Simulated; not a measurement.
## Single-point calculation, with input and output: GaSb (part 2 of 2)

GaSb (slab, 16 atoms in the cell); DFT PBE, scalar-relativistic, plane waves, PAW, no spin polarisation; cutoff 420 eV, 2×3×1 k-mesh, Gaussian smearing of 0.1 eV. The structure derives from an entry of the Crystallography Open Database. It belongs to a series of runs on one base structure; here: the slab at its places in the relaxed adsorbed structure.

Geometry of the input (Å; fractional positions):
```
8.7877  0.0000  0.0000
0.0000  6.2138  0.0000
0.0000  0.0000  26.9996
Ga 0.2500  0.5000  0.2963
Ga 0.7500  0.5000  0.2963
Sb 0.5000  0.2500  0.2963
Sb 0.0000  0.2500  0.2963
Ga 0.5000  0.0000  0.3777
Ga 0.0000  0.0000  0.3777
Sb 0.7500  0.7500  0.3777
Sb 0.2500  0.7500  0.3777
Ga 0.7503  0.5060  0.4641
Ga 0.2499  0.5065  0.4642
Sb 0.0001  0.2576  0.4584
Sb 0.5000  0.2579  0.4588
Ga 0.0000  -0.0537  0.5257
Ga 0.5000  -0.0589  0.5244
Sb 0.2505  0.7271  0.5505
Sb 0.7496  0.7266  0.5503
```

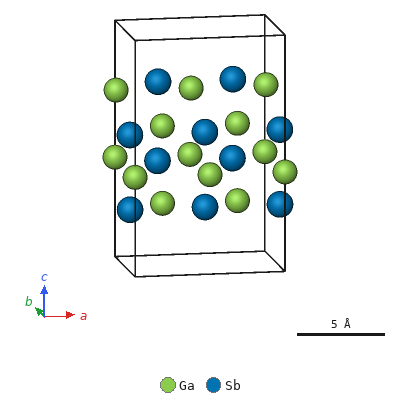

**Figure 1.** The input geometry (spheres-only view of the cell of the calculation, with the vacuum cut short, seen slightly off an axis). An atom can appear more than once, as a periodic image.

**Output, continued**
```
--- Forces (eV/Å), atoms counted from 1 ---
  atom   1  Ga     0.00251622    -0.71354917     1.00348894
  atom   2  Ga    -0.00238694    -0.71296223     1.00343721
  atom   3  Sb     0.00048644     0.12306649    -1.07634569
  atom   4  Sb    -0.00032357     0.12203526    -1.06907621
  atom   5  Ga    -0.00154618     0.25462566     0.23335662
  atom   6  Ga     0.00169938     0.22408861     0.20457081
  atom   7  Sb    -0.00212368     0.34625730    -0.16434823
  atom   8  Sb     0.00253215     0.34520952    -0.16006020
  atom   9  Ga     0.00451036     0.00747723    -0.01215387
  atom  10  Ga    -0.00434682     0.00410685    -0.01426809
  atom  11  Sb     0.00130349     0.02085721     0.07053786
  atom  12  Sb    -0.00242625     0.00799243     0.00075488
  atom  13  Ga    -0.00028597    -0.08050073    -0.06235461
  atom  14  Ga     0.00547663    -0.00146697    -0.00741650
  atom  15  Sb    -0.04471721     0.02367956     0.02209875
  atom  16  Sb     0.03963178     0.02907413     0.02779470
  max |Σ_I F_I| component: 1.64e-5 eV/Å
--- Band table (eV) ---
  k-point 0: bands = ["-29.3885", "-29.3874", "-29.3834", "-29.3816", "-29.3816", "-29.3771", "-29.3754", "-29.3743", "-29.3675", "-29.3655", "-29.3647", "-29.3643", "-29.3641", "-29.3605", "-29.3595", "-29.3541", "-29.3464", "-29.3392", "-29.3358", "-29.3287", "-29.1178", "-29.1141", "-29.1027", "-29.1004", "-29.0737", "-29.0711", "-29.0679", "-29.0656", "-29.0534", "-29.0508", "-28.9619", "-28.9581", "-28.9557", "-28.9527", "-28.8704", "-28.8668", "-28.8447", "-28.8410", "-28.8260", "-28.8218", "-15.7992", "-15.7920", "-15.7535", "-15.7495", "-15.7495", "-15.7475", "-15.7366", "-15.7332", "-15.7201", "-15.7144", "-15.7106", "-15.6980", "-15.6716", "-15.6594", "-15.6518", "-15.6456", "-15.6443", "-15.6344", "-15.6215", "-15.6205", "-15.6204", "-15.6192", "-15.6187", "-15.6125", "-15.6076", "-15.6047", "-15.5939", "-15.5938", "-15.5880", "-15.5871", "-15.5225", "-15.5177", "-15.5130", "-15.5047", "-15.5013", "-15.4822", "-15.4748", "-15.4682", "-15.4642", "-15.4551", "-11.4665", "-10.6541", "-10.1422", "-10.0545", "-9.7737", "-9.4674", "-9.4343", "-9.2746", "-6.9992", "-6.8031", "-6.7579", "-6.2667", "-6.2007", "-6.1691", "-4.7114", "-3.6805", "-3.5297", "-3.3255", "-3.2512", "-3.0476", "-2.8746", "-2.7772", "-2.7605", "-2.5297", "-2.4786", "-2.0845", "-1.8698", "-1.8396", "-1.2535", "-1.1936", "-1.1175", "-0.7776", "-0.3750", "-0.2891", "0.1716", "0.4917", "0.6576", "0.7700", "0.9995", "1.0495", "1.5121", "1.5783", "1.6302", "1.6671", "2.1091", "2.1793", "2.5770", "2.5944", "2.9063", "3.2145", "3.3931", "3.4476", "3.5897", "3.5965", "3.8434"]
  k-point 1: bands = ["-29.3884", "-29.3873", "-29.3834", "-29.3816", "-29.3814", "-29.3769", "-29.3753", "-29.3748", "-29.3675", "-29.3655", "-29.3651", "-29.3644", "-29.3638", "-29.3605", "-29.3595", "-29.3541", "-29.3464", "-29.3392", "-29.3358", "-29.3287", "-29.1178", "-29.1141", "-29.1027", "-29.1004", "-29.0737", "-29.0711", "-29.0679", "-29.0656", "-29.0534", "-29.0508", "-28.9619", "-28.9581", "-28.9557", "-28.9527", "-28.8704", "-28.8668", "-28.8447", "-28.8410", "-28.8260", "-28.8218", "-15.8001", "-15.7914", "-15.7537", "-15.7495", "-15.7494", "-15.7472", "-15.7363", "-15.7331", "-15.7200", "-15.7145", "-15.7106", "-15.6980", "-15.6701", "-15.6559", "-15.6520", "-15.6442", "-15.6430", "-15.6342", "-15.6234", "-15.6223", "-15.6217", "-15.6197", "-15.6184", "-15.6148", "-15.6076", "-15.6047", "-15.5942", "-15.5934", "-15.5877", "-15.5874", "-15.5237", "-15.5186", "-15.5139", "-15.5047", "-15.5024", "-15.4825", "-15.4746", "-15.4681", "-15.4641", "-15.4549", "-11.1371", "-10.4747", "-10.2200", "-10.0637", "-9.9917", "-9.9187", "-9.4371", "-9.2300", "-6.8156", "-6.7972", "-6.6790", "-6.5226", "-6.2838", "-6.1010", "-5.2546", "-4.1017", "-3.4098", "-3.3091", "-3.1423", "-2.9807", "-2.7280", "-2.4523", "-2.4255", "-2.3634", "-2.2760", "-1.8935", "-1.7515", "-1.6313", "-1.5363", "-1.3817", "-1.1970", "-0.9671", "-0.4582", "-0.4278", "0.1447", "0.3426", "0.4670", "1.0108", "1.2198", "1.3680", "1.4368", "1.8035", "1.9533", "2.2216", "2.2380", "2.7335", "2.8625", "3.0307", "3.2979", "3.3364", "3.5033", "3.7167", "3.7534", "3.9992", "4.1503"]
  k-point 2: bands = ["-29.3885", "-29.3873", "-29.3830", "-29.3819", "-29.3815", "-29.3769", "-29.3756", "-29.3742", "-29.3667", "-29.3656", "-29.3654", "-29.3644", "-29.3642", "-29.3605", "-29.3596", "-29.3541", "-29.3460", "-29.3397", "-29.3358", "-29.3287", "-29.1171", "-29.1148", "-29.1026", "-29.1005", "-29.0736", "-29.0713", "-29.0679", "-29.0656", "-29.0532", "-29.0510", "-28.9614", "-28.9586", "-28.9556", "-28.9528", "-28.8704", "-28.8668", "-28.8447", "-28.8411", "-28.8259", "-28.8220", "-15.7968", "-15.7942", "-15.7515", "-15.7513", "-15.7490", "-15.7482", "-15.7353", "-15.7351", "-15.7174", "-15.7169", "-15.7042", "-15.7041", "-15.6656", "-15.6634", "-15.6518", "-15.6514", "-15.6368", "-15.6362", "-15.6231", "-15.6221", "-15.6176", "-15.6175", "-15.6154", "-15.6149", "-15.6081", "-15.6080", "-15.5925", "-15.5923", "-15.5894", "-15.5892", "-15.5202", "-15.5155", "-15.5154", "-15.5098", "-15.4924", "-15.4885", "-15.4740", "-15.4689", "-15.4620", "-15.4570", "-11.0736", "-11.0726", "-10.2817", "-10.2732", "-9.5207", "-9.5184", "-9.3223", "-9.3200", "-7.0070", "-7.0049", "-6.5478", "-6.5426", "-5.3700", "-5.3637", "-4.2156", "-4.2052", "-3.8142", "-3.8051", "-3.2728", "-3.2691", "-3.1079", "-3.0952", "-2.9354", "-2.9315", "-2.3079", "-2.3050", "-2.1903", "-2.1880", "-1.6606", "-1.6590", "-1.0727", "-1.0673", "-0.2702", "-0.2656", "0.6940", "0.7268", "1.1642", "1.1867", "1.6890", "1.6986", "1.7726", "1.7798", "2.2423", "2.2493", "2.5037", "2.5107", "2.8555", "2.8704", "3.2582", "3.2670", "3.6584", "3.6651", "3.8870", "3.8933", "3.9240"]
  k-point 3: bands = ["-29.3884", "-29.3873", "-29.3830", "-29.3820", "-29.3813", "-29.3766", "-29.3756", "-29.3747", "-29.3668", "-29.3657", "-29.3654", "-29.3646", "-29.3639", "-29.3605", "-29.3596", "-29.3541", "-29.3460", "-29.3397", "-29.3358", "-29.3287", "-29.1171", "-29.1148", "-29.1026", "-29.1005", "-29.0736", "-29.0713", "-29.0678", "-29.0656", "-29.0532", "-29.0510", "-28.9614", "-28.9586", "-28.9556", "-28.9528", "-28.8704", "-28.8668", "-28.8447", "-28.8411", "-28.8259", "-28.8220", "-15.7970", "-15.7944", "-15.7515", "-15.7513", "-15.7488", "-15.7480", "-15.7351", "-15.7349", "-15.7174", "-15.7169", "-15.7043", "-15.7041", "-15.6637", "-15.6610", "-15.6500", "-15.6498", "-15.6365", "-15.6357", "-15.6253", "-15.6242", "-15.6177", "-15.6173", "-15.6171", "-15.6170", "-15.6081", "-15.6081", "-15.5924", "-15.5923", "-15.5893", "-15.5892", "-15.5212", "-15.5164", "-15.5160", "-15.5105", "-15.4928", "-15.4891", "-15.4739", "-15.4688", "-15.4618", "-15.4567", "-10.7756", "-10.7742", "-10.1490", "-10.1477", "-9.9403", "-9.9324", "-9.6007", "-9.6002", "-6.4686", "-6.4632", "-6.3713", "-6.3633", "-5.7555", "-5.7447", "-5.1124", "-5.1064", "-3.5404", "-3.5398", "-3.4808", "-3.4786", "-2.9099", "-2.9046", "-2.5332", "-2.5306", "-2.3010", "-2.2986", "-1.9525", "-1.9477", "-1.5816", "-1.5784", "-0.9939", "-0.9893", "-0.2476", "-0.2464", "0.5823", "0.6090", "1.1540", "1.1723", "1.5731", "1.5792", "2.2562", "2.2689", "2.5589", "2.5623", "3.0266", "3.0296", "3.2209", "3.2310", "3.5361", "3.5425", "3.7709", "3.7749", "3.9568", "3.9580", "4.0420"]
```

**Summary**

| quantity | value |
| --- | --- |
| outcome | converged |
| electrons treated | 224 |
| free energy | −82138.1833 eV |
| vacuum level above the Fermi level, top face | 4.33 eV |
| vacuum level above the Fermi level, bottom face | 4.43 eV |
| Fermi energy | −0.631 eV |
| gap on the k-point mesh | 0.32 eV |
| work function (upper face) | 4.33 eV |
| largest force (length of the vector) | 1.231 eV/Å |
| hardware | 4 threads of Arm Neoverse V1, 24 GiB of memory available, shared host |
| wall time | 41 s (CPU time 2 min) |
| peak memory | 3.1 GiB |
